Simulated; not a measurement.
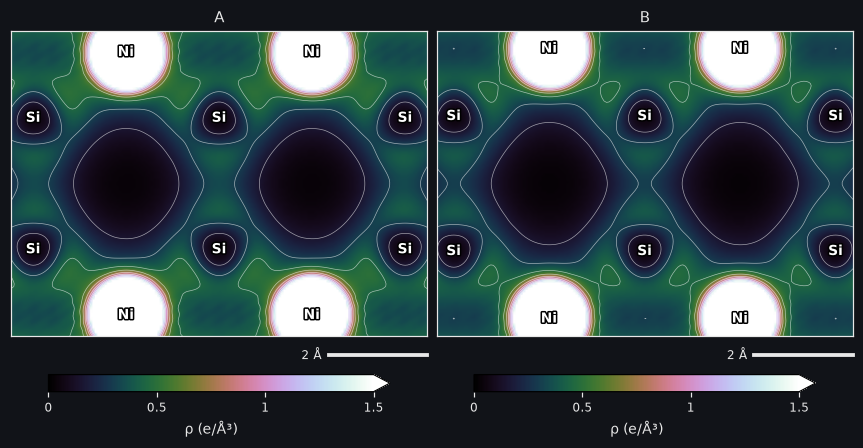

Si$_{2}$Ni. The valence pseudo-density of two cells that differ in size, on the (011̄) plane of each (indices in the axes of the calculation cell), at one length scale and on one colour scale; one has 12.6 and the other 13.7 Å³ an atom.

These are results of Kohn-Sham DFT of a periodic cell, PBE, built-in PAW, not measurements.

The density is the valence pseudo-density of a PAW calculation; it isn't the true density close to the nuclei.

The larger cell:

```
Ni Si
1.0
     0.00000    2.73857    2.73857
     2.73857    0.00000    2.73857
     2.73857    2.73857    0.00000
Ni Si
1 2
Direct
  0.00000 0.00000 0.00000
  0.75000 0.75000 0.75000
  0.25000 0.25000 0.25000
```

The smaller cell: a = 3.771 Å, b = 3.771 Å, c = 3.771 Å, α = 60.00°, β = 60.00°, γ = 60.00°.

Which panel shows the smaller cell, and what does the compression change?

Answer. Panel A is the smaller cell, by 8 % in volume. From the larger cell to the smaller, the shortest Si–Ni contact goes from 2.37 to 2.31 Å, and the density at its midpoint from 0.45 to 0.5 e/Å³; the pressure goes from −2.0 to 11 GPa.

Time and hardware: of two timed runs behind this (PBE single point; inputs of 3 atoms), the shorter took 5.3 s of wall time and the longer 6.2 s, on one thread of Intel Xeon at 2.3 GHz. Launch command: `dft run input.yaml --threads 1 --pin off --max-ram 3584MiB --backend cpu --events-out ev --progress --plain --runs-dir out`. The hosts were shared, and the program was a development build.
